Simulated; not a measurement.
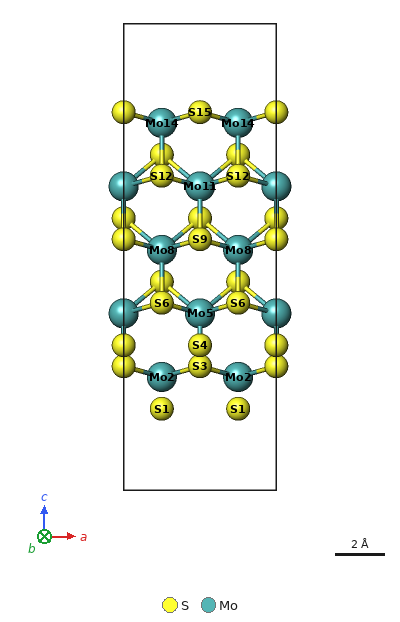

**Figure 1.** The structure as given in the input (ball-and-stick view of the 2 × 1 repeat of the cell, with the vacuum cut short, along the b axis; atoms are numbered from 1 in the order of the input). An atom can appear more than once, as a periodic image.

Single-point calculation of MoS2 (part 1 of 2)

The run: single-point calculation of MoS2 (slab, 15 atoms in the cell). Method and program: DFT PBEsol, scalar-relativistic, plane waves, PAW, no spin polarisation.

The structure derives from an entry of the Crystallography Open Database. It belongs to a series of runs on one base structure; here: (0 1 2) slab cut from the bulk. Figures and captions count atoms from 1; the log counts them from 0 in places.

## Input file
```yaml
crystal:
  lattice:
    - [3.1431208307, 0.0, 0.0]
    - [0.0, 6.5400925761, 0.0]
    - [0.0, 0.0, 27.2110174743]
  atoms:
    - { symbol: S, position: [0.5, 0.1903528276, 0.2756236516] }
    - { symbol: Mo, position: [0.5, 0.8845106962, 0.3238085187] }
    - { symbol: S, position: [0.0, 0.6170850351, 0.3399526325] }
    - { symbol: S, position: [0.0, 0.07486815, 0.3717295806] }
    - { symbol: Mo, position: [0.0, 0.7690260186, 0.4199144477] }
    - { symbol: S, position: [0.5, 0.5016003575, 0.4360585615] }
    - { symbol: S, position: [0.5, 0.9593834724, 0.4678355096] }
    - { symbol: Mo, position: [0.5, 0.653541341, 0.5160203767] }
    - { symbol: S, position: [0.0, 0.3861156799, 0.5321644904] }
    - { symbol: S, position: [0.0, 0.8438987947, 0.5639414385] }
    - { symbol: Mo, position: [0.0, 0.5380566634, 0.6121263056] }
    - { symbol: S, position: [0.5, 0.2706310022, 0.6282704194] }
    - { symbol: S, position: [0.5, 0.7284141171, 0.6600473675] }
    - { symbol: Mo, position: [0.5, 0.4225719858, 0.7082322346] }
    - { symbol: S, position: [0.0, 0.1551463246, 0.7243763484] }
basis:
  ecutwfc: 420
kpoints:
  mp_grid: { grid: [8, 4, 1] }
hamiltonian:
  xc: pbesol
scf:
  occupations: { method: gaussian, width: 0.05 }
output:
  forces: true
  stress: true
  eigenvalues: true
  write_density: true
  write_potential: true
  elf: true
  volumetric_format: npy
efield:
  axis: 3
  dipole_correction: true
  ramp_width: 0.04
```

Launch command:
```bash
dft run input.yaml --threads 2 --pin off --max-ram 5120MiB --backend cpu --events-out ev --progress --plain --runs-dir out
```

## The program's output
```
Engine: dft, aarch64-unknown-linux-gnu
Pseudopotentials: kind: paw
Pseudopotential: S, paw, valence charge 6, recommended cutoff 420 eV (normal), S.paw
Pseudopotential: Mo, paw, valence charge 14, recommended cutoff 420 eV (normal), Mo.paw
Functional definition: PBEsol
  exchange = pbesol_x
  correlation = pbesol_c
Crystal: 15 atoms, lattice volume = 559.358 Å³
Basis set: ecut = 420 eV, 10929 PW (Γ), exchange–correlation on 48×90×384 points (8 copies of the dense FFT grid, shifted against one another)
Bands: 80, of which v1, the nominal top of the filled ones, is band 65 counted from 1 (64 counted from 0)
Symmetry: 2 space group operations
Space group: Pm (ITA 6), of the structure as read, at distance tolerance 8.2e-5 Å
k-points: 15 of 32 (time reversal used)
Non-local potential: S, projectors of the file, l = 0: 2, l = 1: 2, l = 2: 2
Non-local potential: Mo, projectors of the file, l = 0: 3, l = 1: 2, l = 2: 2, l = 3: 1
PAW form: soft (Blöchl's): semilocal exchange-correlation on the pseudo side does not see the compensation charge
PAW frozen core: S, regenerated for the run's functional, and the local potential with it (the file was generated under x = pbe(κ = 0.804, μ = 0.2195149727645171), c = pbe(β = 0.06672455060314922))
PAW frozen core: Mo, regenerated for the run's functional, and the local potential with it (the file was generated under x = pbe(κ = 0.804, μ = 0.2195149727645171), c = pbe(β = 0.06672455060314922))
PAW one-centre angular grid: S, 110 points (default); XC on 64 Gauss nodes
PAW one-centre angular grid: Mo, 590 points (default); XC on 64 Gauss nodes
Initial density: superposition of atomic densities (neutral atoms: chi_scale 0, normalization atom), corrected by the library's trained network
Initial wavefunctions: pseudopotential atomic-orbital guess
Functional: x = pbesol(κ = 0.804, μ = 0.12345679012345678), c = pbesol(β = 0.046)
SCF iter   1: F=—  HF=-33344.949991 eV  |F-HF|=—  |Δ(HF+E_count)|=         —  Δρ=7.41e-3  dr2=2.49e0  ethr=1.77e-3  p=0.122 e·Å  D=3.94e-2 V/Å  ΔV_dip=-1.07 eV  dr2_dipole=8.98e-1  V_vac-E_F(+/−)=4.41/5.48 eV  ⟨swp⟩=8.3  Hψ=5705  notcnv=0  defer=26
efield: sawtooth ramp at fractional position 0.9800 (placed from the atoms, in the widest stretch of the axis that holds none; the zero of the levels goes with the place), width 0.0400; the density the first Hamiltonian is built on has a dipole p = 0.122 e·Å; the dipole correction subtracts the counter field D = 3.94e-2 V/Å, which shifts the + side's vacuum level by -1.07 eV against the − side's; the planar-averaged density in the ramp window peaks in size at 2.1e-5 e/Å³
preconditioner: auto → LDOS  [metal: Δε(μ)=0.050 eV  Ē_g=7.233 eV  σ=0.050 eV  W_gap=0.50  n_scr=84 (ndim 8)  ℏωp=14.9 eV  f_vac=0.466  D(μ)=1.99/eV (n_scr^D=6)  β→1.0]
SCF iter   2: F=—  HF=-33345.123162 eV  |F-HF|=—  |Δ(HF+E_count)|=   1.73e-1  Δρ=1.11e-2  dr2=8.00e0  ethr=1.77e-3  p=0.141 e·Å  D=4.58e-2 V/Å  ΔV_dip=-1.24 eV  dr2_dipole=3.24e0  V_vac-E_F(+/−)=4.73/5.97 eV  ⟨swp⟩=3.0  Hψ=1800  notcnv=0  defer=122  recentre
SCF iter   3: F=—  HF=-33344.866310 eV  |F-HF|=—  |Δ(HF+E_count)|=   2.57e-1  Δρ=3.91e-3  dr2=1.02e0  ethr=1.77e-3  p=0.129 e·Å  D=4.18e-2 V/Å  ΔV_dip=-1.14 eV  dr2_dipole=6.09e-1  V_vac-E_F(+/−)=4.55/5.69 eV  ⟨swp⟩=2.5  Hψ=2106  notcnv=0  defer=67
SCF iter   4: F=—  HF=-33344.848302 eV  |F-HF|=—  |Δ(HF+E_count)|=   1.80e-2  Δρ=2.30e-3  dr2=3.73e-1  ethr=7.84e-4  p=0.120 e·Å  D=3.89e-2 V/Å  ΔV_dip=-1.06 eV  dr2_dipole=2.13e-1  V_vac-E_F(+/−)=4.70/5.75 eV  ⟨swp⟩=1.3  Hψ=1159  notcnv=0  defer=71
SCF iter   5: F=—  HF=-33344.840534 eV  |F-HF|=—  |Δ(HF+E_count)|=   7.77e-3  Δρ=1.17e-3  dr2=1.03e-1  ethr=2.87e-4  p=0.120 e·Å  D=3.90e-2 V/Å  ΔV_dip=-1.06 eV  dr2_dipole=7.54e-2  V_vac-E_F(+/−)=4.71/5.77 eV  ⟨swp⟩=1.9  Hψ=1119  notcnv=0  defer=129
SCF iter   6: F=—  HF=-33344.840431 eV  |F-HF|=—  |Δ(HF+E_count)|=   1.03e-4  Δρ=9.82e-4  dr2=9.11e-2  ethr=7.93e-5  p=0.114 e·Å  D=3.68e-2 V/Å  ΔV_dip=-1.00 eV  dr2_dipole=5.80e-2  V_vac-E_F(+/−)=4.76/5.77 eV  ⟨swp⟩=1.2  Hψ=1111  notcnv=0  defer=130
SCF iter   7: F=—  HF=-33344.839879 eV  |F-HF|=—  |Δ(HF+E_count)|=   5.52e-4  Δρ=5.11e-4  dr2=2.28e-2  ethr=7.01e-5  p=0.115 e·Å  D=3.71e-2 V/Å  ΔV_dip=-1.01 eV  dr2_dipole=1.35e-2  V_vac-E_F(+/−)=4.76/5.77 eV  ⟨swp⟩=1.2  Hψ=1175  notcnv=0  defer=130
SCF iter   8: F=—  HF=-33344.839521 eV  |F-HF|=—  |Δ(HF+E_count)|=   3.59e-4  Δρ=2.06e-4  dr2=2.97e-3  ethr=1.75e-5  p=0.115 e·Å  D=3.71e-2 V/Å  ΔV_dip=-1.01 eV  dr2_dipole=1.75e-3  V_vac-E_F(+/−)=4.75/5.76 eV  ⟨swp⟩=1.9  Hψ=1291  notcnv=0  defer=130
SCF iter   9: F=—  HF=-33344.839440 eV  |F-HF|=—  |Δ(HF+E_count)|=   8.07e-5  Δρ=5.95e-5  dr2=6.23e-5  ethr=2.29e-6  p=0.115 e·Å  D=3.72e-2 V/Å  ΔV_dip=-1.01 eV  dr2_dipole=1.43e-5  V_vac-E_F(+/−)=4.75/5.76 eV  ⟨swp⟩=2.0  Hψ=1400  notcnv=0  defer=130
SCF iter  10: F=—  HF=-33344.839758 eV  |F-HF|=—  |Δ(HF+E_count)|=   3.18e-4  Δρ=4.50e-5  dr2=8.58e-5  ethr=4.79e-8  p=0.115 e·Å  D=3.72e-2 V/Å  ΔV_dip=-1.01 eV  dr2_dipole=4.59e-5  V_vac-E_F(+/−)=4.75/5.76 eV  ⟨swp⟩=2.0  Hψ=1576  notcnv=0  defer=130
SCF iter  11: F=—  HF=-33344.839761 eV  |F-HF|=—  |Δ(HF+E_count)|=   2.64e-6  Δρ=1.60e-5  dr2=4.53e-6  ethr=4.79e-8  p=0.115 e·Å  D=3.72e-2 V/Å  ΔV_dip=-1.01 eV  dr2_dipole=1.10e-6  V_vac-E_F(+/−)=4.75/5.76 eV  ⟨swp⟩=1.2  Hψ=1072  notcnv=0  defer=130
SCF iter  12: F=—  HF=-33344.839762 eV  |F-HF|=—  |Δ(HF+E_count)|=   1.39e-6  Δρ=7.50e-6  dr2=7.84e-7  ethr=3.48e-9  p=0.115 e·Å  D=3.72e-2 V/Å  ΔV_dip=-1.01 eV  dr2_dipole=2.85e-7  V_vac-E_F(+/−)=4.75/5.76 eV  ⟨swp⟩=2.1  Hψ=1483  notcnv=0  defer=130
SCF iter  13: F=—  HF=-33344.839762 eV  |F-HF|=—  |Δ(HF+E_count)|=   3.79e-7  Δρ=4.63e-6  dr2=2.40e-7  ethr=6.03e-10  p=0.115 e·Å  D=3.72e-2 V/Å  ΔV_dip=-1.01 eV  dr2_dipole=3.86e-9  V_vac-E_F(+/−)=4.75/5.76 eV  ⟨swp⟩=2.0  Hψ=1588  notcnv=0  defer=130
SCF iter  14: F=-33344.839763 eV  HF=-33344.839763 eV  |F-HF|=6.27e-9  |Δ(HF+E_count)|=   1.57e-7  Δρ=2.23e-6  dr2=8.06e-8  ethr=7.69e-11  p=0.115 e·Å  D=3.72e-2 V/Å  ΔV_dip=-1.01 eV  dr2_dipole=1.28e-8  V_vac-E_F(+/−)=4.75/5.76 eV  ⟨swp⟩=18.2  Hψ=10281  notcnv=0
SCF 1 converged in 14 iterations: F = -33344.839763 eV  dr2 = 8.06e-8
  greatest PAW one-centre occupation: 0.999 electrons in one spin orbital (limit 2), on the Mo atom at site 10 (counted from 0), in its partial waves of l = 0
```

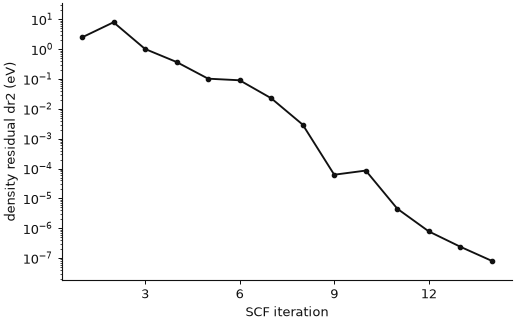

**Figure 2.** Convergence of the self-consistent field: density residual dr2 against the SCF iteration. The residual comes down, with one marked jump up, by a factor of about 3, at step 2.

```
WARN: The output density's exchange-correlation potential varies sharply where the density is thin. Do not read a vacuum level from v_tot or v_xc, or from such a field of the output density. On a cell that repeats whose density bears no net charge and no dipole along the vacuum's axis use v_es (v_loc + v_h of the components); under efield.dipole_correction with no amplitude use v_es + v_field, which holds any external_charges[].barrier, or the levels of the report's work_function block, which leave it out; under a non-zero efield.amplitude the vacuum is tilted and has no level; on a cell that repeats and bears such a dipole with no correction it is tilted too, and efield.dipole_correction with no amplitude gives each side of its ramp a level where efield: is served; in a cell that repeats whose density bears a net charge (total_charge, or a fill off its count) it is curved and has none; of a slab under crystal.periodic whose density bears no net charge use v_es, which has a level on each side, short of where the two are joined; of another it falls or rises all the way out and has none; of a slab beside external_charges read slab_vacuum_level instead, which it has where they leave it neutral. The grid or the basis barely resolves most such structure, and the values can differ between equally converged runs; as a rule a tighter scf.convergence.dr2_threshold does not remove it. Where the density itself ripples (under the LDA too) a higher basis.ecutwfc lessens it. The files hold the spikes' plane waves up to the density's cutoff. Files: v_tot_of_output_density and the like, and their columns of v_z.tsv (output.write_potential); v_xc_of_output_density and the like, and their columns of v_comp_z.tsv (output.write_potential_components). Measured: with its Gaussian average of σ = 0.25 Å subtracted twice, the exchange-correlation potential is over 0.1 eV at 12 of the grid points where the equally averaged density (valence and model cores) is under 1e-3 e/Å³, and 0.121 eV at the most among them, at an averaged density of 8.9e-4 e/Å³. The input density's (outcome.potential() and, of a run that writes arrays, v_tot and v_xc) is over 0.1 eV, so measured, at 196 points of its own thin density, 0.139 eV at the most. See output.write_potential in the manual, Limitations
SCF converged after 14 iterations
Free energy (F): -33344.839763 eV
Harris-Foulkes:  -33344.839763 eV  (|F-HF|=6.27e-9)
Internal energy: -33344.827662 eV  (E = F + TS)
E sigma→0 (E₀):  -33344.833712 eV
Entropy (-TS):   -0.012100 eV (-0.807 meV/atom)
Fermi energy:    2.403390 eV
Dipole field:    D = 0.037316 V/Å  (p = 0.115351 e·Å, saw-weighted, corrected)
Work function:   Φ+ = 4.7505 eV   Φ− = 5.7659 eV
Levels:          The Fermi level and band energies are counted from a zero that moves with the ramp; work functions are not
--- Per-component energies (eV) ---
  E_band       = -1849.151603
  E_kinetic    = 3266.753283
  E_local      = -101073.814698  (includes V_loc(G=0)·N_el)
  E_nonlocal   = 1009.820975
  E_hartree    = 48866.673536
  E_xc         = -1868.746191
  E_vxc        = -2010.008726  (∫ρ·V_xc dr)
  E_paw        = -21559.766782  (= ΣΔE_a)
  E_vpaw       = -774.130308  (= ΣTr[D̂ρ^β])
  E_aug_tail   = 0.000161  (compensation charges beyond the density's cutoff)
  E_efield     = 0.002152  (sawtooth field / dipole correction)
  E_vefield    = -1.134395  (∫n·V_field dr)
  E_ewald      = 38012.583912
  E_core_change = 1.665990  (= ΣΔE_core)
  E_smearing   = -0.012100  (= −TS)
  E_closure    = -0.000000  (closes the sum)
  Σ components = -33344.839763   (vs F -33344.839763, Δ=0.00e0)
```

The PBEsol single point behind this (15 atoms in its input) took 58 s of wall time on 2 threads of Arm Neoverse V2, with a peak memory of 1.1 GiB. The host was shared, and the program was a development build.
